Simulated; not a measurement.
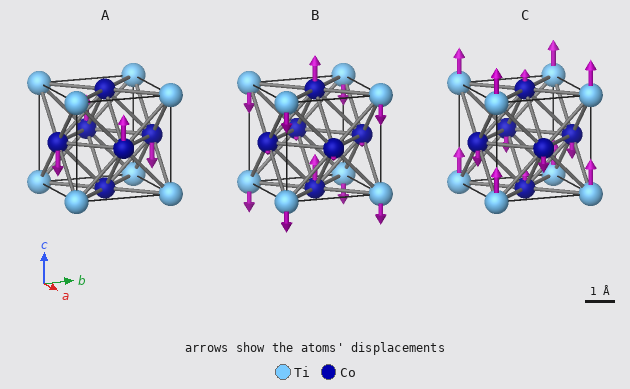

Modes of a crystal of TiCo₃, space group Pm-3m (No. 221), at the zone centre (one member of each degenerate set). The purple arrows are the displacements of the atoms (eigenvector over the root of the mass), of arbitrary overall length and sign. A ball-and-stick model of the cell of the calculation, seen slightly off an axis.

Theory: DFT LDA, scalar-relativistic, plane waves, PAW.

The frequencies depend somewhat on the k-mesh and the smearing.

Q: Give the symmetry species and the selection rules of each.

A: A is T₂u, silent by symmetry (neither infrared- nor Raman-active) (230 cm⁻¹). B is T₁u, infrared-active by symmetry (205 cm⁻¹). C is T₁u, infrared-active by symmetry (298 cm⁻¹). The crystal has a centre of inversion, so no mode is both. In a metal the free carriers screen the infrared response.

Limits of the set-up: an element that often carries a moment was run without spin polarisation.

A run of the LDA phonon calculation behind this needed 2.4 min of wall time on 2 threads of Arm Neoverse V1, with a peak memory of 2.1 GiB. The host was shared, so the time is rough. The program was a development build.
